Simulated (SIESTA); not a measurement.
## CrN: 5 runs along one coordinate

System: CrN (4 atoms in the cell).
Method: Kohn-Sham DFT of a periodic cell, PBEsol, PseudoDojo 0.4 standard, converted to PSML, spin-polarised (SIESTA 5.4.2).

The 5 runs differ only in the geometry, by an even scaling of the cell at fixed fractional positions. The structure derives from a Materials Project entry.

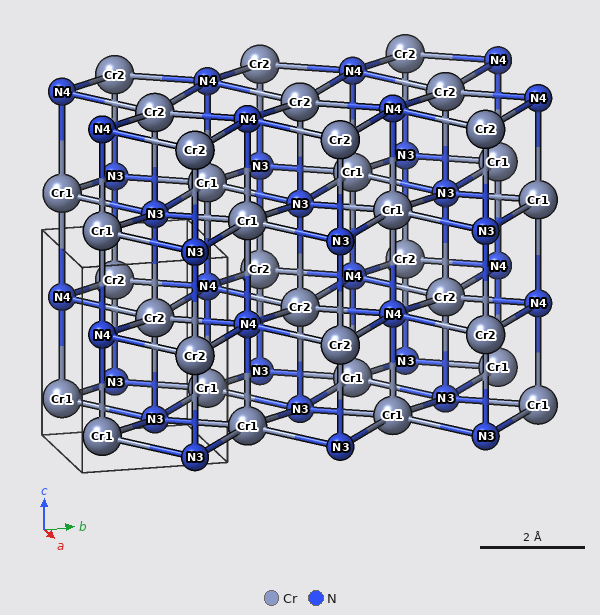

Figure 1. The structure of run 3 (ball-and-stick view of the cell of the calculation, repeated 2 × 3 × 2, seen slightly off an axis; atoms are numbered from 1 in the order of the input). An atom can appear more than once, as a periodic image.

### Input of run 3
```
SystemName                      CrN
SystemLabel                     CrN
NumberOfSpecies                 2
NumberOfAtoms                   4
%block ChemicalSpeciesLabel
  1  24 Cr
  2   7 N
%endblock ChemicalSpeciesLabel

LatticeConstant                 1.0 Ang
%block LatticeVectors
     2.9126224031     0.0000000000     0.0000000000
     0.0000000000     2.9126224031     0.0000000000
     0.0000000000     0.0000000000     4.1069028149
%endblock LatticeVectors
AtomicCoordinatesFormat         Fractional
%block AtomicCoordinatesAndAtomicSpecies
     0.5000000000     0.0000000000     0.2698800000  1  Cr
     0.0000000000     0.5000000000     0.7301200000  1  Cr
     0.0000000000     0.5000000000     0.2349950000  2  N
     0.5000000000     0.0000000000     0.7650050000  2  N
%endblock AtomicCoordinatesAndAtomicSpecies

%block kgrid.MonkhorstPack
    9   0   0  0.0
    0   9   0  0.0
    0   0   7  0.0
%endblock kgrid.MonkhorstPack
XC.Functional                   GGA
XC.Authors                      PBEsol
PAO.BasisSize                   DZP
PAO.EnergyShift                 0.003 Ry
Mesh.Cutoff                     800 Ry
Spin                            polarized
%block DM.InitSpin
    1   3.000
    2   3.000
    3   0.000
    4   0.000
%endblock DM.InitSpin
OccupationFunction              FD
ElectronicTemperature           0.05 eV
MaxSCFIterations                200
SCF.MustConverge                false
SCF.Mixer.Method                Pulay
SCF.Mixer.Weight                0.1
SCF.Mixer.History               10
SCF.DM.Tolerance                5.0e-05
SCF.H.Tolerance                 1.0e-03 eV
WriteForces                     true
Charge.Mulliken                 end
%block PAO.Basis
  Cr 5
  n=3 0 2
    2.890 0.000
  n=4 0 2
    8.651 0.000
  n=3 1 2
    3.273 0.000
  n=4 1 1
    8.651
  n=3 2 2
    6.355 0.000
%endblock PAO.Basis
```

Command:
```bash
siesta CrN.fdf > CrN.out 2>&1
```

Lattice vectors (Å) and fractional positions of run 3:
```
   2.912622    0.000000    0.000000
   0.000000    2.912622    0.000000
   0.000000    0.000000    4.106903
Cr  0.500000  0.000000  0.269880
Cr  0.000000  0.500000  0.730120
N   0.000000  0.500000  0.234995
N   0.500000  0.000000  0.765005
```

Run 2 differs from it as follows:
```diff
-     2.9126224031     0.0000000000     0.0000000000
-     0.0000000000     2.9126224031     0.0000000000
-     0.0000000000     0.0000000000     4.1069028149
+     2.8926723085     0.0000000000     0.0000000000
+     0.0000000000     2.8926723085     0.0000000000
+     0.0000000000     0.0000000000     4.0787724607
```

### Results, with one run withheld

| run | volume per atom (Å³) | free energy per atom, from the lowest run given (meV) | pressure (GPa) |
| --- | --- | --- | --- |
| 1 | 8.355 | 0.00 | 2.11 |
| 2 | 8.532 | ? | ? |
| 3 | 8.710 | 5.76 | −7.17 |
| 4 | 8.888 | 15.66 | −10.54 |
| 5 | 9.066 | 29.11 | −13.71 |

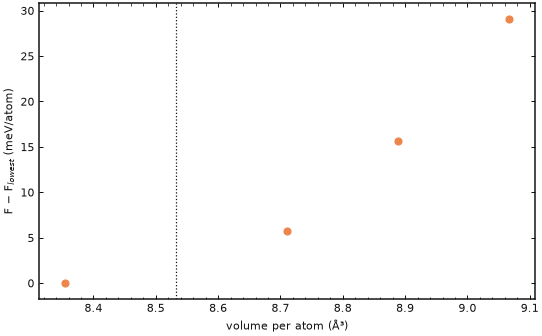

Figure 2. Free energy per atom of the runs given; the dotted line marks run 2.

Estimate the energy of run 2 from the others.

A quadratic polynomial in V^(−2/3) (the Birch–Murnaghan form), fitted to the 4 runs given, misses them by at most 0.12 meV per atom. With x = V^(−2/3) − 0.23554 Å⁻², it reads F = 7.5603 − 2663.4 x + 2.2243e+05 x² (meV per atom). At run 2 it gives 0.50 meV per atom, and the run itself gives 0.22. The slope of the fit gives a pressure −dF/dV of −2.71 GPa there, and the run prints −2.65 GPa. The two needn't agree exactly: the fit is approximate, and the printed stress carries an error of its own. The fit has its minimum at 8.425 Å³ per atom, where V d²F/dV² gives 219 GPa. Cell shape and fractional positions are held, so this is the stiffness under even scaling; the relaxed bulk modulus wasn't computed.

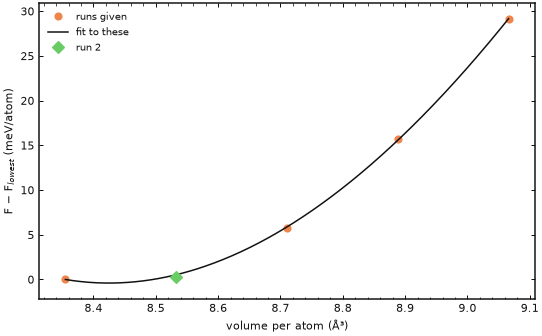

Figure 3. The fit and the withheld run.

### Some lines of the output (run 2)
```
[...]
outcell: Cell volume (Ang**3)        :     34.1293
stepf: Fermi-Dirac step function
siesta: Etot    =     -5368.540022
siesta: FreeEng =     -5368.577410
        iscf     Eharris(eV)        E_KS(eV)     FreeEng(eV)     dDmax    Ef(eV) dHmax(eV)
siesta: E_KS(eV) =            -5401.8873
siesta: E_KS - E_eggbox =     -5401.8873
siesta: Etot    =     -5401.887337
siesta: FreeEng =     -5401.919049
siesta:         Fermi =      -4.662548
siesta: Cell volume =         34.129345 Ang**3
    Orbital volume contribution        =           3.715373 eV
```

Notes: Points of doubt noted for this run: mulliken charges of long orbitals. With a small basis of atomic orbitals these values can differ much from converged plane-wave results.

Run times: 5 timed runs behind this (PBEsol single point; inputs of 4 atoms) needed 6 to 6.9 min of wall time each (median 6.2 min), on one thread of Intel Xeon Platinum 8488C (Sapphire Rapids). The hosts were shared with other jobs, which can slow a run.
